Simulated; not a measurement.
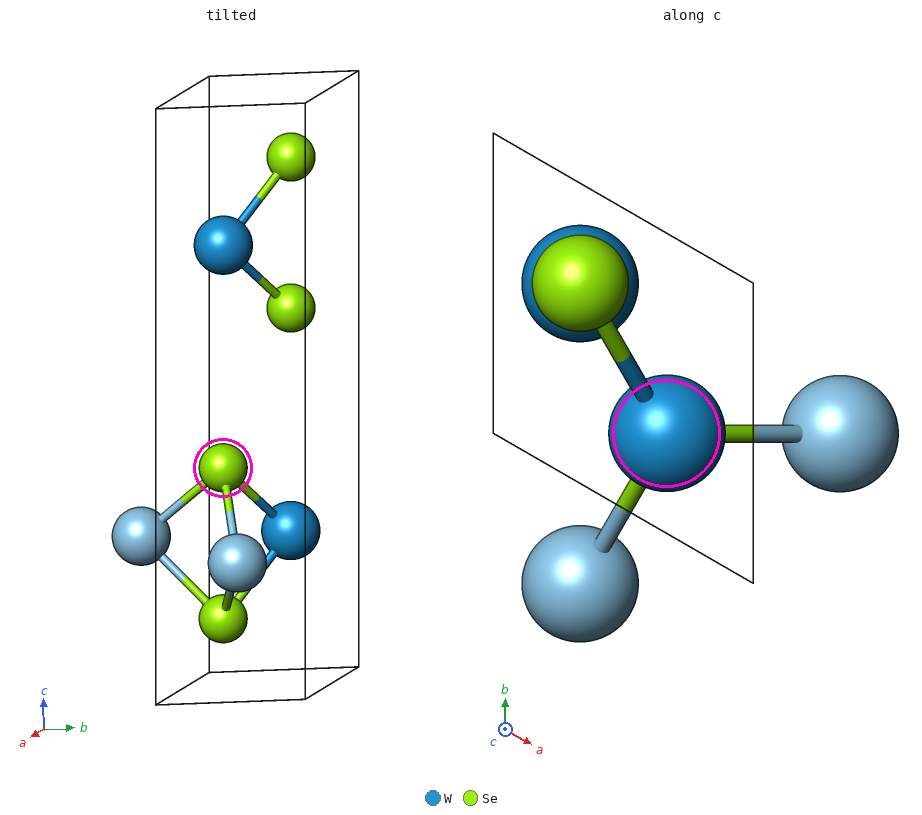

Drawn in the ball-and-stick manner and seen slightly off an axis and along the c axis. The wireframe shows the unit cell. The neighbours of the ringed atom that lie outside the box are added in fainter colours.

> What ratio of elements does the structure have?

WSe2. The cell holds 2 W, 4 Se, counting shared atoms by their share.

> What is the environment of the ringed atom?

It is a selenium atom, bonded to three W in a trigonal pyramidal arrangement.

> How far does the bonding extend?

The bonds build WSe2 layers parallel to (001).

The cell started as a structure as deposited in the Crystallography Open Database. The structure drawn was relaxed with DFT PBEsol, scalar-relativistic, plane waves, PAW.

Time and hardware: the PBEsol cell relaxation behind this (6 atoms in its input) took 7.8 min (wall time) on 2 threads of Arm Neoverse V2, with a peak memory of 0.93 GiB. The host was shared with other jobs. The program was a development build.
